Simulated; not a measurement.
# Run report: GaAs, single-point calculation (part 2 of 2)

Continued. System: GaAs (slab, 16 atoms in the cell). Method: DFT PBE+D3(BJ), scalar-relativistic, plane waves, PAW, no spin polarisation; cutoff 420 eV, 2×2×1 k-mesh, Gaussian smearing of 0.05 eV. The structure derives from an entry of the Crystallography Open Database. It belongs to a series of runs on one base structure; here: the slab at its places in the relaxed adsorbed structure.

Geometry of the input (Å; fractional positions):
```
8.0267  0.0000  0.0000
-4.0134  6.9513  0.0000
0.0000  0.0000  22.0961
As 0.5000  0.0000  0.3621
As 0.5000  0.5000  0.3621
As 0.0000  0.0000  0.3621
As 0.0000  0.5000  0.3621
Ga 0.1667  0.8333  0.3991
Ga 0.1667  0.3333  0.3991
Ga 0.6667  0.8333  0.3991
Ga 0.6667  0.3333  0.3991
As 0.6677  0.8332  0.5211
As 0.6694  0.3315  0.5209
As 0.1679  0.8329  0.5209
As 0.1675  0.3331  0.5210
Ga 0.3345  0.6662  0.5463
Ga 0.3358  0.1673  0.5451
Ga 0.8337  0.6650  0.5451
Ga 0.8353  0.1655  0.5476
```

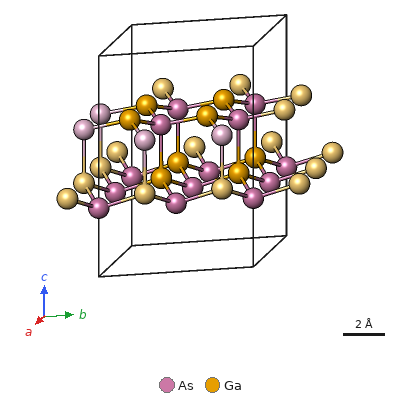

*The input geometry (ball-and-stick view of the cell of the calculation, with the vacuum cut short, seen slightly off an axis; neighbours outside the cell are drawn fainter). An atom can appear more than once, as a periodic image.*

**Output, continued**
```
  k-point 1: bands = ["-36.5856", "-36.5850", "-36.5847", "-36.5839", "-36.5836", "-36.5827", "-36.5768", "-36.5761", "-36.5755", "-36.5702", "-36.5700", "-36.5698", "-36.5689", "-36.5687", "-36.5686", "-36.5681", "-36.5673", "-36.5602", "-36.5537", "-36.5526", "-35.2706", "-35.2704", "-35.2628", "-35.2626", "-35.2572", "-35.2572", "-35.2566", "-35.2566", "-35.2494", "-35.2491", "-35.2454", "-35.2411", "-35.2407", "-35.2368", "-35.2351", "-35.2349", "-35.2344", "-35.2343", "-35.2308", "-35.2301", "-16.4237", "-16.4206", "-16.4135", "-16.4105", "-16.3477", "-16.3473", "-16.3409", "-16.3404", "-16.3237", "-16.3227", "-16.3216", "-16.3206", "-16.2809", "-16.2805", "-16.2765", "-16.2756", "-16.2556", "-16.2549", "-16.2434", "-16.2424", "-15.1802", "-15.1785", "-15.1705", "-15.1703", "-15.1379", "-15.1363", "-15.1248", "-15.1236", "-15.1078", "-15.1063", "-15.1045", "-15.1020", "-15.0482", "-15.0470", "-15.0465", "-15.0448", "-15.0261", "-15.0239", "-15.0170", "-15.0157", "-12.8766", "-12.8644", "-12.0395", "-12.0260", "-11.1898", "-11.1862", "-10.3829", "-10.3798", "-7.7109", "-7.6975", "-6.3506", "-6.3451", "-6.2427", "-6.2281", "-5.1757", "-5.1655", "-4.8327", "-4.8238", "-3.5778", "-3.5722", "-3.2975", "-3.2810", "-3.2232", "-3.2220", "-3.1324", "-3.1209", "-1.7127", "-1.6995", "-1.3971", "-1.3933", "-1.1107", "-1.1051", "-0.1356", "-0.0975", "0.3170", "0.3355", "0.9838", "0.9857", "2.2751", "2.2836", "2.2876", "2.2988", "3.1806", "3.1874", "3.2152", "3.2341", "3.6853", "3.6954", "3.7508", "3.7636", "4.2186", "4.2303", "4.2515", "4.2631", "4.4654"]
  k-point 2: bands = ["-36.5855", "-36.5850", "-36.5848", "-36.5838", "-36.5838", "-36.5826", "-36.5768", "-36.5763", "-36.5754", "-36.5701", "-36.5701", "-36.5698", "-36.5689", "-36.5688", "-36.5685", "-36.5681", "-36.5673", "-36.5602", "-36.5537", "-36.5526", "-35.2706", "-35.2704", "-35.2628", "-35.2626", "-35.2572", "-35.2572", "-35.2566", "-35.2566", "-35.2494", "-35.2491", "-35.2454", "-35.2411", "-35.2407", "-35.2368", "-35.2351", "-35.2349", "-35.2344", "-35.2343", "-35.2308", "-35.2301", "-16.4238", "-16.4207", "-16.4133", "-16.4106", "-16.3477", "-16.3473", "-16.3412", "-16.3402", "-16.3237", "-16.3228", "-16.3216", "-16.3204", "-16.2810", "-16.2805", "-16.2767", "-16.2752", "-16.2560", "-16.2547", "-16.2436", "-16.2422", "-15.1799", "-15.1788", "-15.1705", "-15.1704", "-15.1376", "-15.1365", "-15.1247", "-15.1238", "-15.1077", "-15.1064", "-15.1043", "-15.1021", "-15.0481", "-15.0469", "-15.0466", "-15.0450", "-15.0258", "-15.0242", "-15.0169", "-15.0159", "-12.8762", "-12.8647", "-12.0383", "-12.0274", "-11.1895", "-11.1865", "-10.3826", "-10.3800", "-7.7110", "-7.6959", "-6.3502", "-6.3461", "-6.2426", "-6.2299", "-5.1751", "-5.1651", "-4.8329", "-4.8237", "-3.5779", "-3.5720", "-3.2971", "-3.2840", "-3.2231", "-3.2218", "-3.1323", "-3.1199", "-1.7125", "-1.6996", "-1.3968", "-1.3935", "-1.1094", "-1.1042", "-0.1329", "-0.0974", "0.3186", "0.3328", "0.9829", "0.9873", "2.2723", "2.2801", "2.2857", "2.2954", "3.1818", "3.1878", "3.2154", "3.2378", "3.6875", "3.6988", "3.7545", "3.7650", "4.2162", "4.2308", "4.2528", "4.2599", "4.4661"]
  k-point 3: bands = ["-36.5855", "-36.5851", "-36.5847", "-36.5840", "-36.5838", "-36.5825", "-36.5768", "-36.5762", "-36.5755", "-36.5701", "-36.5701", "-36.5698", "-36.5689", "-36.5687", "-36.5686", "-36.5681", "-36.5673", "-36.5602", "-36.5537", "-36.5526", "-35.2706", "-35.2704", "-35.2628", "-35.2626", "-35.2575", "-35.2573", "-35.2566", "-35.2564", "-35.2494", "-35.2491", "-35.2454", "-35.2411", "-35.2407", "-35.2368", "-35.2351", "-35.2350", "-35.2344", "-35.2343", "-35.2308", "-35.2300", "-16.4251", "-16.4187", "-16.4132", "-16.4114", "-16.3491", "-16.3456", "-16.3412", "-16.3402", "-16.3231", "-16.3223", "-16.3221", "-16.3212", "-16.2814", "-16.2793", "-16.2777", "-16.2753", "-16.2568", "-16.2534", "-16.2433", "-16.2428", "-15.1804", "-15.1785", "-15.1706", "-15.1701", "-15.1380", "-15.1364", "-15.1247", "-15.1233", "-15.1078", "-15.1063", "-15.1048", "-15.1019", "-15.0483", "-15.0469", "-15.0464", "-15.0448", "-15.0263", "-15.0238", "-15.0171", "-15.0157", "-12.8777", "-12.8637", "-12.0329", "-12.0317", "-11.1914", "-11.1844", "-10.3852", "-10.3778", "-7.7086", "-7.7031", "-6.3509", "-6.3426", "-6.2522", "-6.2141", "-5.1888", "-5.1561", "-4.8373", "-4.8204", "-3.5803", "-3.5701", "-3.2929", "-3.2749", "-3.2235", "-3.2219", "-3.1319", "-3.1257", "-1.7213", "-1.6908", "-1.3988", "-1.3915", "-1.1192", "-1.1043", "-0.1611", "-0.0777", "0.2993", "0.3537", "0.9772", "0.9922", "2.2753", "2.2827", "2.2990", "2.3296", "3.1707", "3.1801", "3.2114", "3.2324", "3.6675", "3.6955", "3.7286", "3.7711", "4.2011", "4.2411", "4.2509", "4.2780", "4.4634"]
```

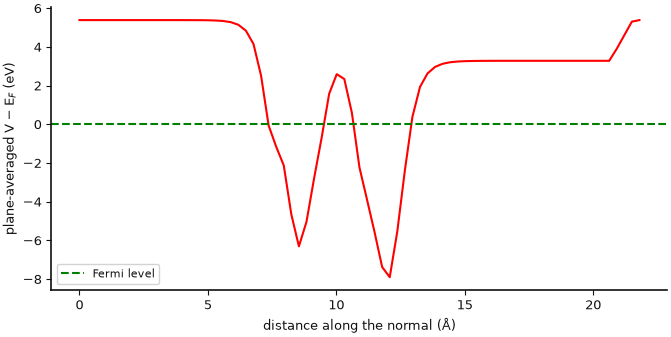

*Plane average of the electrostatic potential energy of an electron across the cell, from the Fermi level.*

The vacuum level lies 3.28 eV above the Fermi level on the upper side and 5.39 eV on the lower.

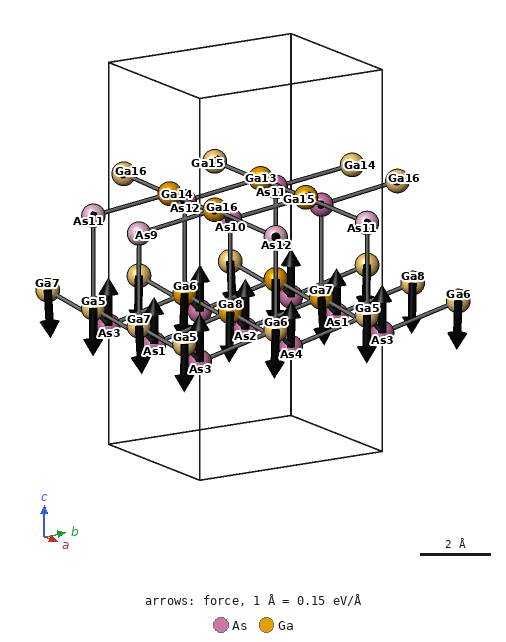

*Forces on the atoms as black arrows (ball-and-stick view of the cell of the calculation, with the vacuum cut short, seen slightly off an axis; neighbours outside the cell are drawn fainter; atoms are numbered from 1 in the order of the input); the smallest are left out.*

The largest act on Ga8 (0.22 eV/Å); As2 (0.22 eV/Å); Ga6 (0.22 eV/Å); Ga7 (0.21 eV/Å), among others. The geometry is not a stationary point of this energy.

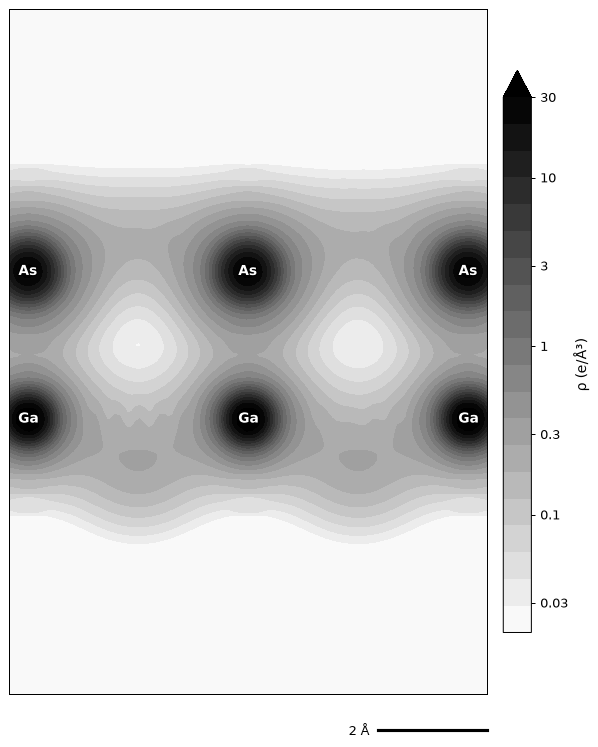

*Valence pseudo-density on the (100) plane of the calculation cell, a cut from vacuum to vacuum.*

The section cuts through Ga and As sites. Ga–As (2.69 Å): ρ at the midpoint is about 0.34 e/Å³, with its minimum of 0.25 e/Å³ about 1.1 Å from Ga. The density dies away to nearly zero in the vacuum. The plotted fields are those of the smooth pseudo-waves, so they aren't physical inside the PAW spheres.

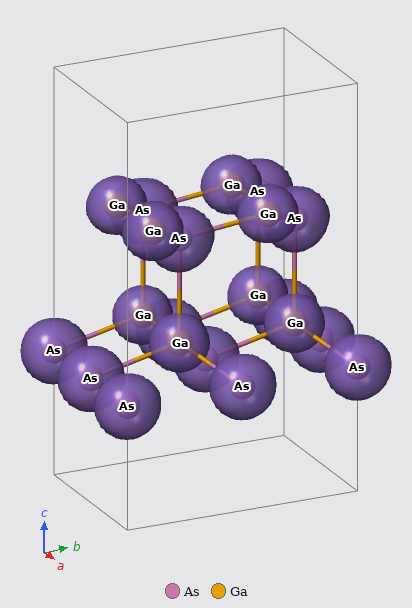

*Isosurface of the valence charge density (pseudo) at 0.8 e/Å³ (purple), seen slightly off an axis. Sticks mark near contacts.*

At this value the density breaks into separate islands; it holds about 75 % of the electrons treated as valence (semicore included). It is pinched off along the Ga–As (2.38 Å), Ga–As (2.46 Å) and Ga–As (2.69 Å) contacts. On the grid the lowest density along these lines, outside the cores, is 0.53 e/Å³ (Ga–As, 2.38 Å), 0.47 e/Å³ (Ga–As, 2.46 Å) and 0.25 e/Å³ (Ga–As, 2.69 Å).

**Key numbers**

| quantity | value |
| --- | --- |
| outcome | converged |
| electrons treated | 224 |
| free energy | −69115.8057 eV |
| work function, top face | 3.28 eV |
| work function, bottom face | 5.39 eV |
| Fermi energy | −0.585 eV |
| gap on the k-point mesh | none (metallic) |
| work function (upper face) | 3.28 eV |
| largest force (length of the vector) | 0.221 eV/Å |
| hardware | 4 threads of Intel Xeon (Sapphire Rapids), 32 GiB of memory available, shared host |
| wall time | 8.1 s (CPU time 31 s) |
| peak memory | 3.3 GiB |
